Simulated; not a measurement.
Input of the run:

```
crystal:
  lattice:
    - [2.8400536829, 1.6397057584, 2.331432825]
    - [-2.8400536829, 1.6397057584, 2.331432825]
    - [0.0, -3.2794115167, 2.331432825]
  atoms:
    - { symbol: Ba, position: [0.0027851058, 0.0027851058, 0.0027851058] }
    - { symbol: Ti, position: [0.5162478475, 0.5162478475, 0.5162478475] }
    - { symbol: O, position: [0.4897536546, 0.4897536546, 0.9801597375] }
    - { symbol: O, position: [0.4897536546, 0.9801597375, 0.4897536546] }
    - { symbol: O, position: [0.9801597375, 0.4897536546, 0.4897536546] }
basis:
  ecutwfc: 500
kpoints:
  mp_grid: { grid: [6, 6, 6] }
  band_path:
    path:
      - [[0.0, 0.0, 0.0], [0.5, 0.5, 0.5], [0.50357577, 0.49642423, 0.5]]
      - [[0.5, -0.49642423, 0.49642423], [0.5, 0.0, 0.0], [0.0, 0.0, 0.0], [0.49821212, -0.49821212, 0.0]]
      - [[0.50178788, 0.0, 0.49821212], [0.5, 0.0, 0.5], [0.0, 0.0, 0.0]]
    npoints: 14
hamiltonian:
  xc: r2scan
scf:
  occupations: { method: gaussian, width: 0.02 }
  n_extra_bands: 12
output:
  forces: true
  stress: true
  eigenvalues: true
  populations: true
  dos: { projected: true, de: 0.02, nscf_kmesh: { grid: [9, 9, 9] } }
  bader: true
```

Run as:
```bash
dft run input.yaml --threads 1 --pin off --max-ram 2560MiB --backend cpu --events-out ev --progress --plain --runs-dir out
```

What will the band structure and density of states look like? The path is Γ–T–H2|H0–L–Γ–S0|S2–F–Γ.

A semiconductor. The gap along this path is 2.87 eV and indirect, from the valence-band top at T to the conduction-band bottom at Γ; the smallest direct gap is 3.25 eV, between Γ and S0. The top valence level at T is a single band, not degenerate (spin aside). The next level lies only 0.02 eV lower. The top valence band spans 0.8 eV and the lowest conduction band 1.8 eV. The direct gaps are 3.29 eV at Γ, 4.67 eV at T and 3.86 eV at L.

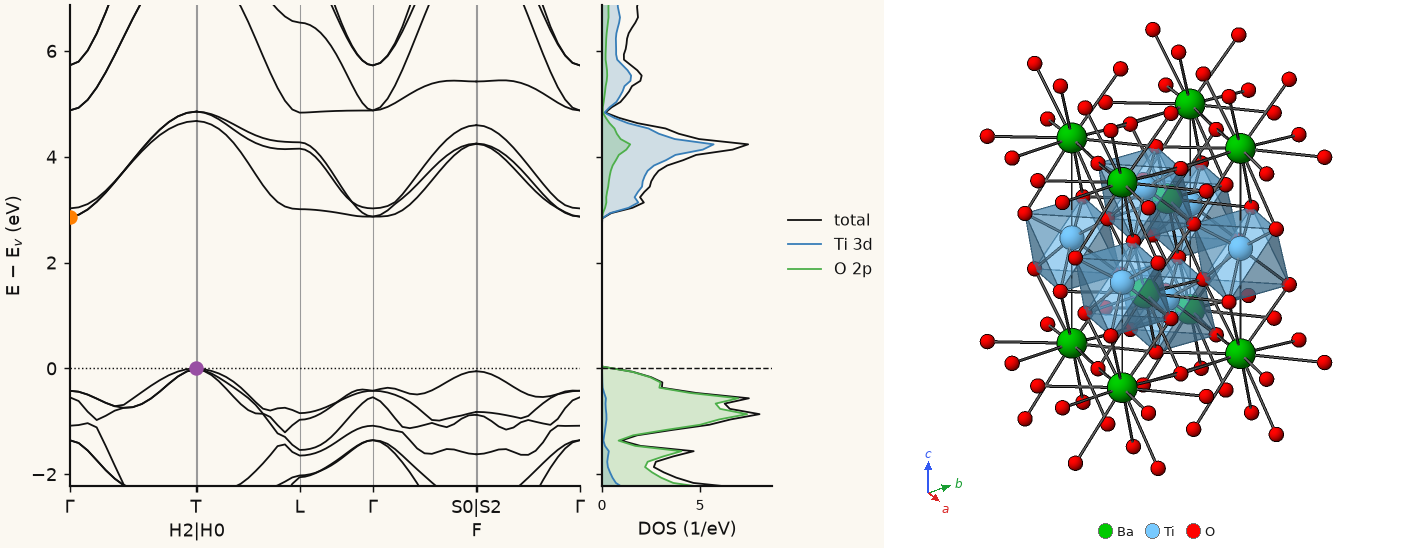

Band structure and density of states, beside the structure. Energies are counted from the top of the valence band. The partial curves are projected on Löwdin-orthogonalised atomic shells.

Run time: a run of the r2SCAN single point behind this (5 atoms in its input) took 1.7 min on one thread of AMD EPYC 7R43 (Zen 3), with a peak memory of 0.56 GiB. The host was shared with other jobs. The program was a development build.
